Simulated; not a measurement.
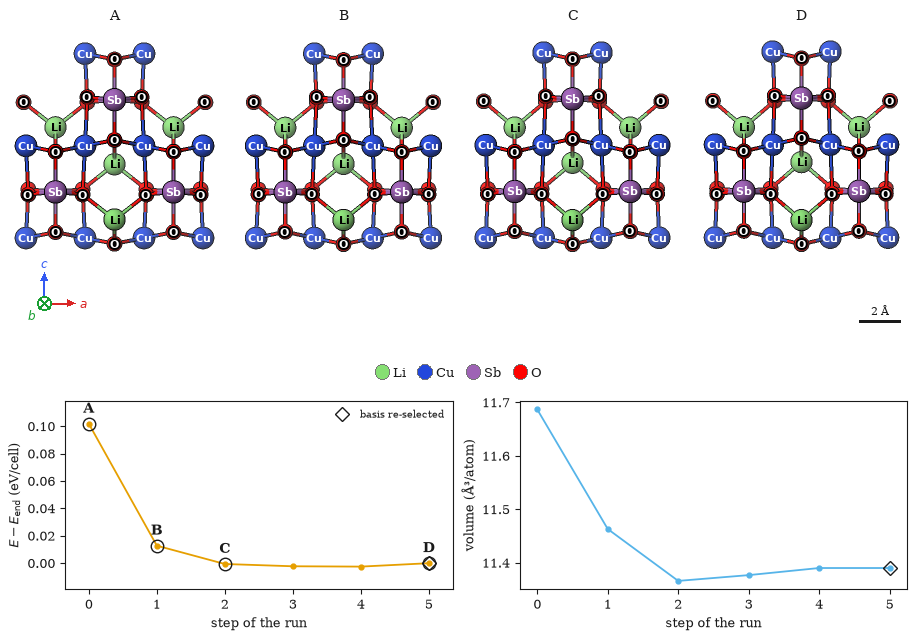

Frames of a relaxation of a crystal of LiCuSbO$_{4}$ (set up in Imma), marked on the history of the run. A ball-and-stick model of the atoms within 5.8 Å of the atom that moves most (axes of the conventional cell (2 times the calculation's cell)), seen along the b axis. Lengths and directions refer to the drawn axes.

Level of theory: DFT r2SCAN, scalar-relativistic, plane waves, PAW.

Input file:
```yaml
crystal:
  lattice:
    - [-2.929286, 3.051772, 4.575656]
    - [2.929286, -3.051772, 4.575656]
    - [2.929286, 3.051772, -4.575656]
  atoms:
    - { symbol: Li, position: [0.8998355, 0.6498355, 0.25] }
    - { symbol: Li, position: [0.1001645, 0.3501645, 0.75] }
    - { symbol: Cu, position: [0.5, 0.5, 0.5], spin: 0.74 }
    - { symbol: Cu, position: [0.5, 0.0, 0.0], spin: 0.74 }
    - { symbol: Sb, position: [0.0, 0.0, 0.0] }
    - { symbol: Sb, position: [0.5, 0.0, 0.5] }
    - { symbol: O, position: [0.7520595, 0.7815965, 0.970463], spin: 0.18 }
    - { symbol: O, position: [0.764153, 0.7846535, 0.5205005] }
    - { symbol: O, position: [0.764153, 0.2436525, 0.9794995] }
    - { symbol: O, position: [0.3111335, 0.7815965, 0.529537], spin: 0.18 }
    - { symbol: O, position: [0.6888665, 0.2184035, 0.470463], spin: 0.18 }
    - { symbol: O, position: [0.235847, 0.2153465, 0.4794995] }
    - { symbol: O, position: [0.235847, 0.7563475, 0.0205005] }
    - { symbol: O, position: [0.2479405, 0.2184035, 0.029537], spin: 0.18 }
basis:
  ecutwfc: 500
kpoints:
  mp_grid: { grid: [6, 6, 6] }
hamiltonian:
  xc: r2scan
scf:
  occupations: { method: gaussian, width: 0.02 }
output:
  forces: true
  stress: true
  eigenvalues: true
  populations: true
  write_density: true
  write_potential: true
  elf: true
  volumetric_format: npy
magnetization:
  spin_polarized: true
relax:
  adjacent_minimum: "off"
  f_tol: 0.02
  max_steps: 70
  cell: { stress_tol: 0.1 }
```

Run as
```bash
dft run input.yaml --threads 2 --pin off --max-ram 5120MiB --backend cpu --events-out ev --progress --plain --runs-dir out
```

Describe the path.

The largest moves relative to the cell, 0.057 Å, are those of Li1 and Li2. Li1 goes along +c. By element the largest moves are Li 0.057 Å, O 0.039 Å. Cu and Sb stay in place. The drawn cell changes as follows: a 5.859 → 5.722 Å (−2.3 %), b 6.104 → 6.039 Å (−1.1 %), c 9.151 → 9.228 Å (+0.8 %); the volume changes by −2.5 %. Some distances before and after: Cu3–O10 2.010 → 1.982 Å, Sb5–O12 2.038 → 2.015 Å, Sb5–O14 2.007 → 1.984 Å, Li1–O10 2.089 → 2.070 Å. Bond angles that change, for instance: O12–Li2–O13 103.8° → 99.0°, Li2–O13–Cu4 125.2° → 128.1°. The space group stays Imma (No. 74). The energy falls by 0.102 eV per cell of the calculation in 4 accepted moves (5 points after the start). Largest force component: 0.42 eV/Å at the start, 0.0035 eV/Å at the end. Pressure: −4.76 GPa at the start and 0.03 GPa at the end. The SCF was repeated once at an unchanged geometry on a basis and grid sized afresh for the cell, which shifted the energy by 2.5 meV per cell of the calculation at most. Energy changes below include the shifts from bases selected anew. From step 0 to 1: O atoms move most (0.02 Å), volume −1.9 %, energy −89.1 meV per cell of the calculation. From step 1 to 2: Li atoms move most (0.02 Å), volume −0.8 %, energy −13.4 meV per cell of the calculation. From step 2 to 5: volume +0.2 %, energy +0.6 meV per cell of the calculation.

| step | E − E(0), meV/atom | largest force component, eV/Å | pressure, GPa | volume, Å³/atom | note |
| --- | --- | --- | --- | --- | --- |
| 0 | 0.00 | 0.4213 | -4.76 | 11.687 |  |
| 1 | -6.36 | 0.1396 | -1.19 | 11.463 |  |
| 2 | -7.32 | 0.0568 | 0.22 | 11.366 |  |
| 3 | -7.44 | 0.0189 | 0.16 | 11.377 |  |
| 4 | -7.45 | 0.0035 | 0.02 | 11.390 |  |
| 5 | -7.28 | 0.0035 | 0.03 | 11.390 | same geometry, new basis |

The r2SCAN cell relaxation behind this (14 atoms in its input) took 11 min of wall time on 2 threads of Arm Neoverse V1, with a peak memory of 1.6 GiB. The host was shared with other jobs. The program was a development build.
